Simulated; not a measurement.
System: BiBr₃, space group C2/m (No. 12).

The given structure:
```
CELL_PARAMETERS angstrom
-3.57657 6.19779 -0.00665
-7.15313 0.00000 -0.01329
2.40361 0.00000 12.87362
ATOMIC_POSITIONS crystal
Bi 0.33278 0.83361 0.75000
Bi 0.33278 0.33361 0.25000
Bi 0.66722 0.16639 0.75000
Bi 0.66722 0.66639 0.25000
Br 0.00000 0.88779 0.88108
Br 0.00000 0.38779 0.38108
Br 0.00000 0.61221 0.11892
Br 0.00000 0.11221 0.61892
Br 0.33888 0.20524 0.87813
Br 0.33888 0.70524 0.37813
Br 0.33888 0.95588 0.12187
Br 0.33888 0.45588 0.62187
Br 0.66112 0.29476 0.12187
Br 0.66112 0.79476 0.62187
Br 0.66112 0.54412 0.87813
Br 0.66112 0.04412 0.37813
```

How it was computed, with an electronic-structure code: rigid opening of a crystal across a plane by lengthening cell vector c along the normal, one cut a cell, unrelaxed, by plane-wave density functional theory with PAW datasets, free energies less that of the undisturbed cell; scalar-relativistic. Level: PBE with D3(BJ), no spin polarisation.

| setting | value |
| --- | --- |
| wave cutoff | 420 eV |
| k mesh | 4×4×2 |
| occupations | Gaussian |
| smearing width | 0.05 eV |
| k shift | (0, 0, 0) (mesh steps) |
| start | relaxed |
| height of the cut | 0 (fraction of cell vector c) |

Predict the separation energy and traction against opening. The opening takes the values −0.30, −0.15, 0.00, 0.25, 0.50, 0.75, 1.00, 1.50, 2.00, 3.00, 4.50, 6.00 Å.

The energy rises on both sides of the starting structure, which is therefore the lowest of these points. The separation energy is 19.7 mJ/m² at opening −0.30 Å and 174.9 mJ/m² at 6.00 Å; the lowest computed point is at opening 0.00 Å (0.0 mJ/m²). The traction goes from −1.51 GPa at opening −0.30 Å to 0.03 GPa at 6.00 Å, not monotonically, with a high of 0.81 GPa at 0.75 Å. The greatest sampled traction is 0.81 GPa.

| opening (Å) | separation energy (mJ/m²) | traction (GPa) |
| --- | --- | --- |
| −0.30 | 19.7 | −1.51 |
| −0.15 | 4.2 | −0.61 |
| 0.00 | 0.0 | 0.00 |
| 0.25 | 8.1 | 0.56 |
| 0.50 | 25.4 | 0.78 |
| 0.75 | 45.6 | 0.81 |
| 1.00 | 65.4 | 0.76 |
| 1.50 | 98.8 | 0.57 |
| 2.00 | 122.8 | 0.40 |
| 3.00 | 150.5 | 0.18 |
| 4.50 | 167.8 | 0.07 |
| 6.00 | 174.9 | 0.03 |

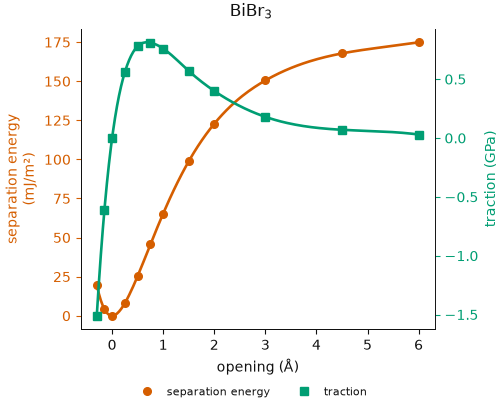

Time and hardware: 12 of the runs behind this (PBE+D3(BJ) single point; inputs of 16 atoms) took 22 to 37 s of wall time each (median 26 s), on 2 threads of Arm Neoverse V1. Launch command: `dft run input.yaml --threads 2 --pin off --max-ram 5120MiB --backend cpu --events-out ev --progress --plain --runs-dir out`. The hosts were shared with other jobs. The program was a development build.
